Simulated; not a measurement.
Crystal: LiF, the geometry relaxed at fixed volume with DFT PBE, scalar-relativistic, plane waves, PAW; the starting structure was generated, so it need not be a known form of this composition.

```xyz
8
Lattice="5.3265 0.0000 0.0000 0.0000 5.3265 0.0000 0.0000 0.0000 2.7958" Properties=species:S:1:pos:R:3 pbc="T T T"
Li    3.5322    1.7943    0.6989
Li    1.7943    3.5322    2.0968
Li    0.8690    0.8690    0.0000
Li    4.4576    4.4576    1.3979
F     4.4260    0.9006    2.0968
F     0.9006    4.4260    0.6989
F     1.7627    1.7627    1.3979
F     3.5638    3.5638    0.0000
```

> What does its first Brillouin zone look like, and which path through it is standard?

It has a primitive tetragonal lattice (tP; extended symbol tP1). The zone is a parallelepiped in its combinatorial type: 6 faces (6 with 4 edges), 12 edges, 8 vertices. Path: Γ–X–M–Γ–Z–R–A–Z | X–R | M–A.

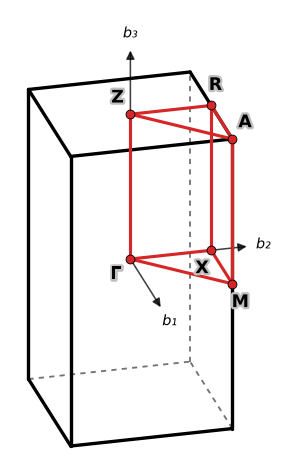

Labels and path follow the convention of Hinuma et al. (2017), as computed by seekpath; the arrows show the directions of the reciprocal primitive vectors b₁, b₂, b₃, in which coordinates are given; lengths include the factor 2π.

| point | k₁ | k₂ | k₃ | length of k (1/Å) |
| --- | --- | --- | --- | --- |
| Γ | 0 | 0 | 0 | 0.000 |
| Z | 0 | 0 | 1/2 | 1.124 |
| M | 1/2 | 1/2 | 0 | 0.834 |
| A | 1/2 | 1/2 | 1/2 | 1.399 |
| R | 0 | 1/2 | 1/2 | 1.269 |
| X | 0 | 1/2 | 0 | 0.590 |

Timing: the PBE fixed-volume relaxation behind this (8 atoms in its input) needed 31 s (wall time) on one thread of Intel Xeon at 2.5 GHz (Skylake/Cascade Lake), with a peak memory of 0.36 GiB. Launch command: `dft run input.yaml --threads 1 --pin off --max-ram 2560MiB --backend cpu --events-out ev --progress --plain --runs-dir out`. The host was shared, and the program was a development build.
